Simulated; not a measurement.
System: Cd$_{26}$Te$_{27}$Au (cell charge −1, with a compensating background) (cell with a defect).

Input file:

```
crystal:
  lattice:
    - [9.9288934647, 0.0, 9.9288934647]
    - [9.9288934647, 9.9288934647, 0.0]
    - [0.0, 9.9288934647, 9.9288934647]
  atoms:
    - { symbol: Au, position: [0.0048356201, -0.00190792, -0.0012640196] }
    - { symbol: Cd, position: [-0.001071469, 0.3323259957, -0.0013909963] }
    - { symbol: Cd, position: [-0.000852991, 0.670297888, -0.0015304428] }
    - { symbol: Cd, position: [0.3326113201, -0.0009898401, -0.0012881044] }
    - { symbol: Cd, position: [0.3337288395, 0.3332807981, -0.0004950601] }
    - { symbol: Cd, position: [0.3325519085, 0.6696441235, -0.0011929956] }
    - { symbol: Cd, position: [0.6704453218, -0.0009454296, -0.001498655] }
    - { symbol: Cd, position: [0.670291068, 0.3322720252, -0.0013462004] }
    - { symbol: Cd, position: [0.6670399583, 0.6668772348, -0.000566853] }
    - { symbol: Cd, position: [-0.0009337894, -0.0008711111, 0.3318774444] }
    - { symbol: Cd, position: [-0.0001844139, 0.3337633383, 0.3329963059] }
    - { symbol: Cd, position: [-0.0010281158, 0.6702646046, 0.3318752211] }
    - { symbol: Cd, position: [0.3337943017, -0.0001688774, 0.33285287] }
    - { symbol: Cd, position: [0.33350653, 0.3334924519, 0.3332036153] }
    - { symbol: Cd, position: [0.3332987623, 0.6669084104, 0.3328615629] }
    - { symbol: Cd, position: [0.6701043757, -0.0008734303, 0.3318084117] }
    - { symbol: Cd, position: [0.667071495, 0.3331382348, 0.3328757592] }
    - { symbol: Cd, position: [0.6671770132, 0.66701395, 0.3327531969] }
    - { symbol: Cd, position: [-0.0009273436, -0.0008931447, 0.6696662531] }
    - { symbol: Cd, position: [-0.0011028852, 0.3322040338, 0.6700523791] }
    - { symbol: Cd, position: [-0.0001559343, 0.6668040202, 0.6665811667] }
    - { symbol: Cd, position: [0.3324312085, -0.0009412943, 0.6694309407] }
    - { symbol: Cd, position: [0.3332959938, 0.3330028886, 0.6667826665] }
    - { symbol: Cd, position: [0.3333678648, 0.6669260517, 0.6666664227] }
    - { symbol: Cd, position: [0.6669174919, -0.0002715134, 0.6666265693] }
    - { symbol: Cd, position: [0.6671727541, 0.3331023384, 0.6667078188] }
    - { symbol: Cd, position: [0.6669782742, 0.66681786, 0.6665956937] }
    - { symbol: Te, position: [0.2500851887, 0.2500743715, 0.2497675245] }
    - { symbol: Te, position: [0.249653168, 0.5838512026, 0.2494869189] }
    - { symbol: Te, position: [0.2497229751, 0.9169911281, 0.2493680605] }
    - { symbol: Te, position: [0.5837316273, 0.2498555018, 0.2494402785] }
    - { symbol: Te, position: [0.5835329481, 0.5833986583, 0.2497284447] }
    - { symbol: Te, position: [0.5840054019, 0.9170698353, 0.2492255375] }
    - { symbol: Te, position: [0.917090885, 0.2498009067, 0.2493646792] }
    - { symbol: Te, position: [0.9171900618, 0.5840408601, 0.2491875678] }
    - { symbol: Te, position: [0.9188586383, 0.9202383368, 0.2407380468] }
    - { symbol: Te, position: [0.249667945, 0.2497135745, 0.5835911904] }
    - { symbol: Te, position: [0.2501504177, 0.583337608, 0.5831545242] }
    - { symbol: Te, position: [0.2499020625, 0.9170450932, 0.5832645185] }
    - { symbol: Te, position: [0.5835562363, 0.249990641, 0.5831332159] }
    - { symbol: Te, position: [0.5836321267, 0.5834191272, 0.5830539846] }
    - { symbol: Te, position: [0.5833907973, 0.9169408449, 0.5828356443] }
    - { symbol: Te, position: [0.9172066969, 0.2498655199, 0.5833208362] }
    - { symbol: Te, position: [0.9170632579, 0.5832612089, 0.5828678971] }
    - { symbol: Te, position: [0.9170535, 0.9169178179, 0.582887598] }
    - { symbol: Te, position: [0.2497012362, 0.2496354497, 0.9168196917] }
    - { symbol: Te, position: [0.2498854501, 0.5836683088, 0.9167302132] }
    - { symbol: Te, position: [0.239341242, 0.9195495703, 0.9197561118] }
    - { symbol: Te, position: [0.5839803037, 0.2497335343, 0.9167217216] }
    - { symbol: Te, position: [0.5834186592, 0.5832089736, 0.9166371535] }
    - { symbol: Te, position: [0.5835140326, 0.9169261379, 0.9166001271] }
    - { symbol: Te, position: [0.920793448, 0.2412511097, 0.9185545548] }
    - { symbol: Te, position: [0.9171293332, 0.5832890191, 0.9165566967] }
    - { symbol: Te, position: [0.9233565198, 0.9212401907, 0.9163543698] }
  host:
    lattice:
      - [0.0, 3.3096311549, 3.3096311549]
      - [3.3096311549, 0.0, 3.3096311549]
      - [3.3096311549, 3.3096311549, 0.0]
    atoms:
      - { symbol: Cd, position: [0.0, 0.0, 0.0] }
      - { symbol: Te, position: [0.75, 0.75, 0.75] }
total_charge: -1
basis:
  ecutwfc: 420
  xc_grid: 2
kpoints:
  mp_grid: { grid: [2, 2, 2], shift: [0.0, 0.0, 0.0] }
hamiltonian:
  xc: pbe
scf:
  occupations: { method: gaussian, width: 0.01 }
output:
  forces: true
  stress: false
  eigenvalues: true
  charged_corrections:
    defect_position: [0.0, 0.0, 0.0]
    epsilon: [[12.6022, 0.0, 0.0], [0.0, 12.6022, 0.0], [0.0, 0.0, 12.6022]]
  write_density: true
  write_potential: true
  elf: true
  volumetric_format: npy
relax:
  adjacent_minimum: "off"
  f_tol: 0.025
  max_steps: 45
```

Run with:

```sh
dft run input.yaml --threads 8 --pin off --max-ram 20480MiB --backend cpu --events-out ev --progress --plain --runs-dir out
```

The fields are those of the relaxed geometry.

Theory: DFT PBE, scalar-relativistic, plane waves, PAW.

Question: Predict the valence pseudo-density and electron localisation function between the atoms.

Answer: Te–Au (2.78 Å): ρ at the midpoint is about 0.39 e/Å³; the ELF is about 0.35 at the midpoint and 0.25 at its lowest between the atoms; no shared electron pair shows on this line.
Cd–Te (2.84 Å): the density is about 0.34 e/Å³ at the midpoint; the ELF peaks at about 0.65 in the valence shell of Te, 1.2 Å from its nucleus, and is about 0.50 at the midpoint.
Cd–Te (2.88 Å): ρ is about 0.32 e/Å³ halfway; the ELF is about 0.50 at the midpoint and 0.15 at its lowest between the atoms.

Question: Does the calculation give a band gap?

Answer: It is gapped, with a Kohn–Sham gap of 0.30 eV on the k-point mesh, an upper bound to the gap of this method.

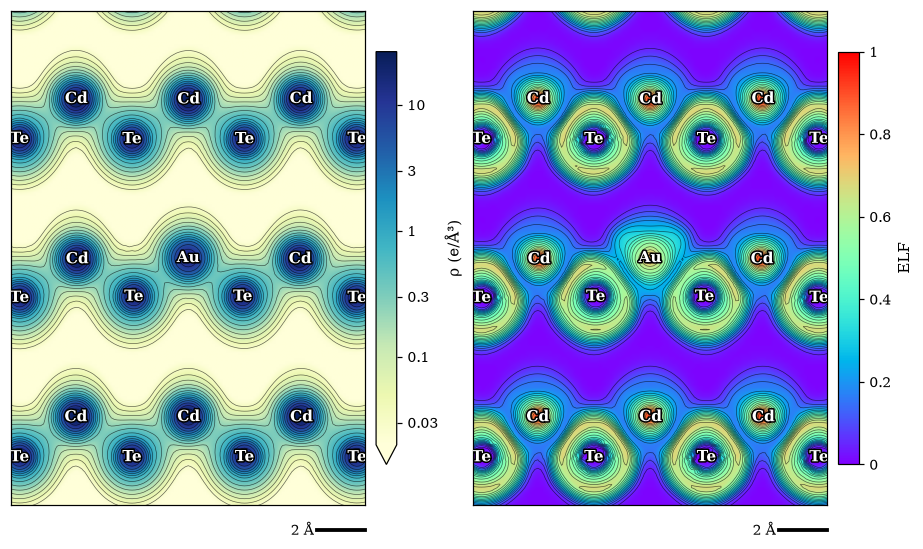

Computed valence pseudo-density and electron localisation function on the (11̄0) plane of the calculation cell, in this order. 

Run time: the PBE relaxation behind this (54 atoms in its input) took 4.7 min of wall time on 8 threads of Intel Xeon 6975P-C (Granite Rapids), with a peak memory of 16 GiB. The machine was shared, and the program was a development build.
